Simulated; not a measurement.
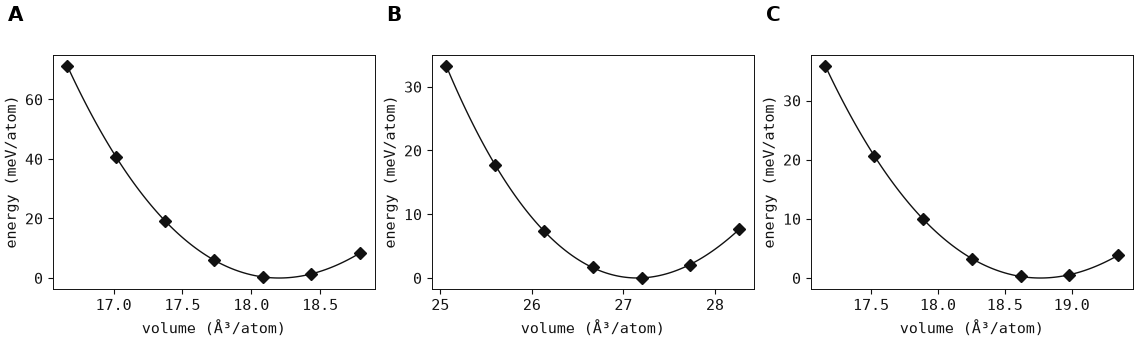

Each panel shows the energy against volume for one of these solids: Ge, Cmcm (No. 63); MoS₂, R3m (No. 160); Sb, Fm-3m (No. 225).

How it was computed, with an electronic-structure code: all-electron LAPW DFT, no spin polarisation; energies at scaled volumes of the given cell, shape and fractions fixed, counted from the fit's minimum, third-order Birch-Murnaghan fit. Level: r2SCAN.

Match the panels to the solids.

A is MoS₂ (energy from 0.37 meV/atom to 71.19 meV/atom, V0 18.2 Å³/atom, B0 150 GPa); B is Sb (energy from 0.00 meV/atom to 33.25 meV/atom, V0 27.15 Å³/atom, B0 57.6 GPa); C is Ge (energy from 0.26 meV/atom to 35.82 meV/atom, V0 18.77 Å³/atom, B0 71.9 GPa).

For Ge, limits of the calculation: the atomic fractions, and in a volume scan the shape, are frozen while scaling, which makes layered, chain and framework solids too stiff.

For MoS₂, limits of the calculation: the atomic fractions, and in a volume scan the shape, are frozen while scaling, which makes layered, chain and framework solids too stiff.

Time and hardware: 3 timed runs behind this (r2SCAN equation of state) took 33 s to 5.8 min of wall time each, on 1 to 2 threads of AMD EPYC 7R43 (Zen 3) or Arm Neoverse V1. The hosts were shared, so the times are rough. The program was a development build.
